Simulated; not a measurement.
```
CELL_PARAMETERS angstrom
3.22900 0.00000 0.00000
-1.61450 4.25186 0.00000
0.00000 0.00000 24.94977
ATOMIC_POSITIONS crystal
Si 0.71367 0.42733 0.30060
Si 0.43052 0.86104 0.34022
W 0.14418 0.28837 0.38027
Si 0.85785 0.71570 0.42033
Si 0.57470 0.14940 0.45994
W 0.28837 0.57673 0.50000
Si 0.00203 0.00407 0.54006
Si 0.71889 0.43777 0.57967
W 0.43255 0.86510 0.61973
Si 0.14622 0.29243 0.65978
Si 0.86307 0.72614 0.69940
```

Not relaxed (largest force 1.0 eV/Å).

These are results of an electronic-structure code, DFT PBE, scalar-relativistic, plane waves, PAW, not measurements.

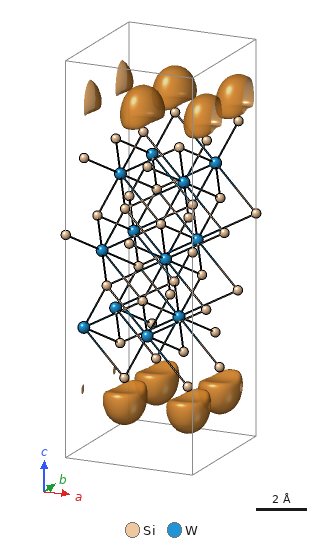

Si8W3 (slab). Isosurface of the ELF at 0.85 (orange), seen slightly off an axis. Core shells and regions of very low density are left out. Sticks mark near contacts.

Core electrons are frozen (PAW), and the valence fields are smoothed inside the atomic spheres.

Q: Identify the bonds, lone pairs and shells in this picture.

A: The surface consists of two lobes on Si, pointing away from the bonds (lone pairs), counted in one cell of 11 atoms. Counts are for one cell; the picture repeats the cell along the surface.

Values along some short contacts:
Si–W (2.63 Å): the ELF peaks at about 0.75 in the valence shell of Si, 0.9 Å from its nucleus, and is about 0.45 at the midpoint.

Q: Does the calculation make it a metal, or give it a gap?

A: It is gapless in this calculation (a metal or semimetal).

Time and hardware: the PBE single point behind this (11 atoms in its input) took 3.9 min of wall time on one thread of Intel Xeon at 2.5 GHz (Skylake/Cascade Lake), with a peak memory of 0.82 GiB. Launch command: `dft run input.yaml --threads 1 --pin off --max-ram 2560MiB --backend cpu --events-out ev --progress --plain --runs-dir out`. The host was shared, and the program was a development build.
